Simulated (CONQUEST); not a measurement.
# TlSe: 7 runs along one coordinate

System: TlSe (I4/mcm, 16 atoms in the cell).
Method: Kohn-Sham DFT of a periodic cell, LDA, PseudoDojo NC LDA, no spin polarisation (CONQUEST 1.3).

The 7 runs differ only in the geometry, by an even scaling of the cell at fixed fractional positions. The structure derives from an entry of the Crystallography Open Database.

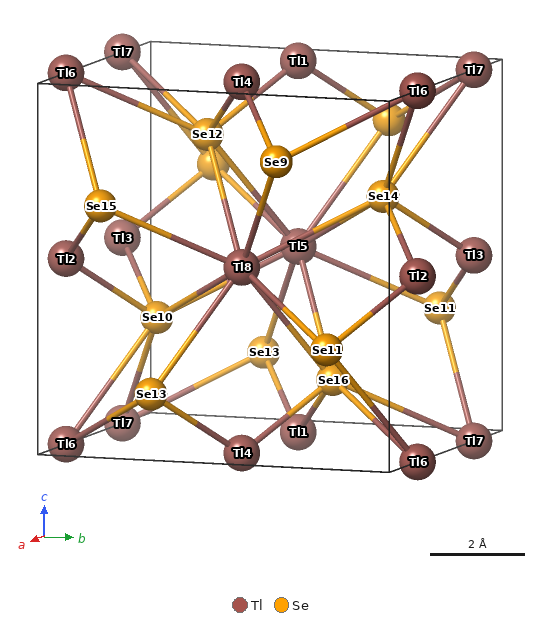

Figure 1. The structure of run 4 (ball-and-stick view of the cell of the calculation, seen slightly off an axis; atoms are numbered from 1 in the order of the input).

**Input of run 4**
```
IO.Title TlSe
IO.Coordinates coords.dat
IO.FractionalAtomicCoords T
IO.Iprint 2
IO.Iprint_init 1
General.NumberOfSpecies 2
General.PseudopotentialType hamann
AtomMove.TypeOfRun static
AtomMove.FullStress T
Grid.PointsAlongX 72
Grid.PointsAlongY 80
Grid.PointsAlongZ 80
DM.SolutionMethod diagon
Diag.MPMesh T
Diag.GammaCentred T
Diag.MPMeshX 4
Diag.MPMeshY 3
Diag.MPMeshZ 3
Diag.kT 0.00183747
minE.SCTolerance 1e-6
SC.MaxIters 100
IO.AtomChargeOutput T
%block ChemicalSpeciesLabel
1 204.380 Tl
2 78.960 Se
%endblock
```

Command:
```bash
OMP_NUM_THREADS=1 Conquest
```

Lattice vectors (Å) and fractional positions of run 4:
```
   6.971000    0.000000    0.000000
   0.000000    8.020000    0.000000
   0.000000    0.000000    8.020000
Tl  0.250000  0.500000  0.000000
Tl  0.750000  0.000000  0.500000
Tl  0.250000  0.000000  0.500000
Tl  0.750000  0.500000  0.000000
Tl  0.250000  0.500000  0.500000
Tl  0.750000  0.000000  0.000000
Tl  0.250000  0.000000  0.000000
Tl  0.750000  0.500000  0.500000
Se  0.000000  0.678400  0.821600
Se  0.500000  0.178400  0.321600
Se  0.000000  0.821600  0.321600
Se  0.500000  0.321600  0.821600
Se  0.000000  0.321600  0.178400
Se  0.500000  0.821600  0.678400
Se  0.000000  0.178400  0.678400
Se  0.500000  0.678400  0.178400
```

Run 5 has the same physical settings and fractional positions; its lattice vectors (Å) are:
```
   7.017167    0.000000    0.000000
   0.000000    8.073114    0.000000
   0.000000    0.000000    8.073114
```

**Results, with one run withheld**

```tsv
run	volume per atom (Å³)	free energy per atom, from the lowest run given (meV)	pressure (GPa)	gap on the mesh (eV)
1	26.342	11.34	2.67	0.27
2	26.903	3.66	1.66	0.29
3	27.463	0.00	0.43	0.31
4	28.024	0.57	−0.73	0.32
5	28.584	?	?	?
6	29.145	10.91	−2.21	0.35
7	29.705	19.93	−2.95	0.36
```

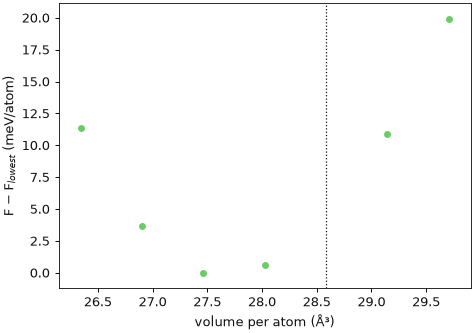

Figure 2. Free energy per atom of the runs given; the dotted line marks run 5.

What should run 5 give?

A cubic polynomial in V^(−2/3) (the Birch–Murnaghan form), fitted to the 6 runs given, misses them by at most 0.13 meV per atom. With x = V^(−2/3) − 0.10874 Å⁻², it reads F = 0.11776 − 917.51 x + 8.1838e+05 x² + 7.9303e+06 x³ (meV per atom). At run 5 it gives 4.27 meV per atom, and the run itself gives 4.57. The slope of the fit gives a pressure −dF/dV of −1.50 GPa there, and the run prints −1.43 GPa. The two needn't agree exactly: the fit is approximate, and the printed stress carries an error of its own. The fit has its minimum at 27.675 Å³ per atom, where V d²F/dV² gives 51.1 GPa. Cell shape and fractional positions are held, so this is the stiffness under even scaling; the relaxed bulk modulus wasn't computed. The gap on the mesh goes, without turning, from 0.27 eV in run 1 to 0.36 eV in run 7; run 5 has 0.34 eV. These are gaps of this functional on this mesh, which can miss the band edges; they aren't the measured gap.

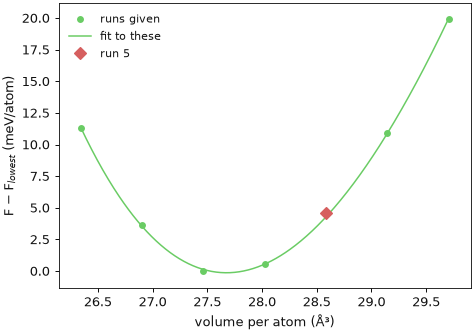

Figure 3. The fit and the withheld run.

**Some lines of the output (run 5)**
```
[...]
          DFT Total Energy                 :     -1454.799514215944555 Ha
          Free Energy (E-TS)               :     -1454.811228803149106 Ha
          DFT Total Energy                 :     -1454.809563948457026 Ha
          Free Energy (E-TS)               :     -1454.810230172597812 Ha
          DFT Total Energy                 :     -1454.810032000521460 Ha
          Free Energy (E-TS)               :     -1454.810186569932512 Ha
          DFT Total Energy                 :     -1454.810079124815957 Ha
          Free Energy (E-TS)               :     -1454.810185260200797 Ha
          DFT Total Energy                 :     -1454.810080780834141 Ha
          Free Energy (E-TS)               :     -1454.810185137783947 Ha
          DFT Total Energy                 :     -1454.810081140680950 Ha
      | Free Energy as E-TS      =     -1454.810185137783947 Ha
      |* DFT total energy        =     -1454.810081140680950 Ha
    force: Average pressure:     -1.43171242 GPa
```

Notes: Spin–orbit coupling is left out, which matters for Tl. With a small basis of atomic orbitals these values can differ much from converged plane-wave results.

Run times: 7 timed runs behind this (LDA equation of state) took 2.8 to 3.3 min of wall time each (median 2.9 min), on one thread of Intel Xeon Platinum 8488C (Sapphire Rapids). The hosts were shared with other jobs.
